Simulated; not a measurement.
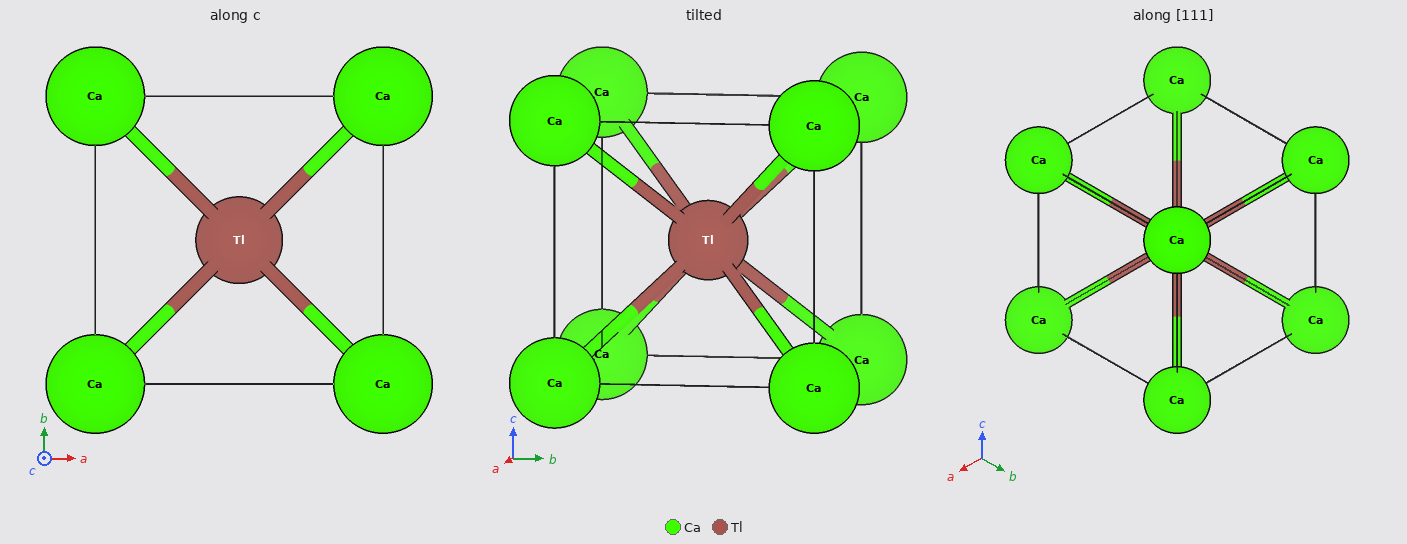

Ball-and-stick drawing of the structure, looking along the c axis, slightly off an axis and along [111]. One conventional unit cell is framed, with atoms on its boundary repeated.

Cell parameters: a = 3.90 Å, b = 3.90 Å, c = 3.90 Å, α = 90.00°, β = 90.00°, γ = 90.00°.

Count the atoms and give the formula.

Answer. CaTl. The cell holds 1 Ca, 1 Tl, counting shared atoms by their share.

Determine the space group.

Answer. Pm-3m (No. 221), with Ca on 1a and Tl on 1b.

Which prototype does it follow?

Answer. Caesium chloride (CsCl, B2) type.

What does the coordination shell of Tl look like?

Answer. Eight Ca in a cubic arrangement at about 3.4 Å.

Describe the connectivity.

Answer. The bonds build a three-dimensional framework.

The cell started as a structure as deposited in the Crystallography Open Database. Earlier steps of the study may have refined or changed the cell and positions. It went into a calculation with the program.

The PBE single point behind this (8 atoms in its input) took 15 s (wall time) on 2 threads of Arm Neoverse N1, with a peak memory of 0.64 GiB. The host was shared, and the program was a development build.
